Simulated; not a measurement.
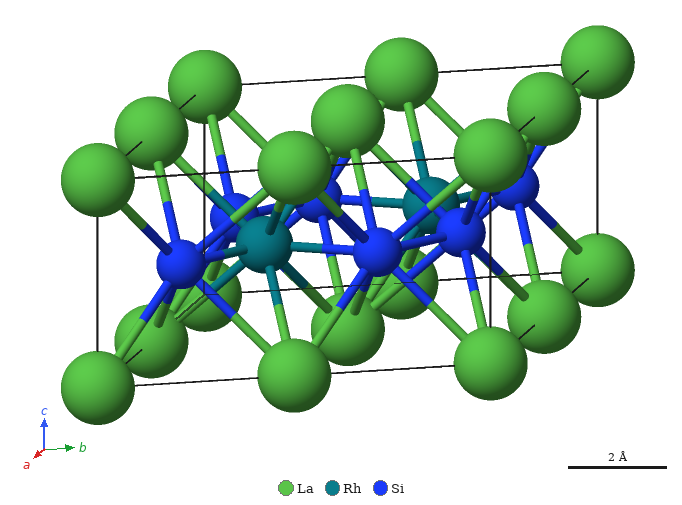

Figure: ball-and-stick view slightly off an axis. Thin lines show the conventional unit cell, with boundary atoms drawn in all their periodic places.

Lattice parameters: a = 8.316 Å, b = 8.316 Å, c = 4.383 Å, α = 90.00°, β = 90.00°, γ = 120.00°.

### Formula?

La$_{2}$Si$_{3}$Rh. The cell holds 4 La, 6 Si, 2 Rh, counting shared atoms by their share.

### Give the space group.

P6/mmm (No. 191), with La on 1a, La on 3f, Rh on 2d and Si on 6m.

### What is the coordination of Rh?

Each Rh has six La and three Si (about 3.3 Å to La, 2.4 Å to Si).

### Describe the connectivity.

The bonds build a three-dimensional framework.

The model was built from a structure based on an entry of the Materials Project, with elements exchanged, so it need not be a known form of the compound. Earlier steps of the study may have refined or changed the cell and positions. An electronic-structure calculation with the program was run on it.

The PBEsol single point behind this (12 atoms in its input) took 2.7 s on 8 threads of Arm Neoverse V2, with a peak memory of 1.2 GiB. The host was shared, and the program was a development build.
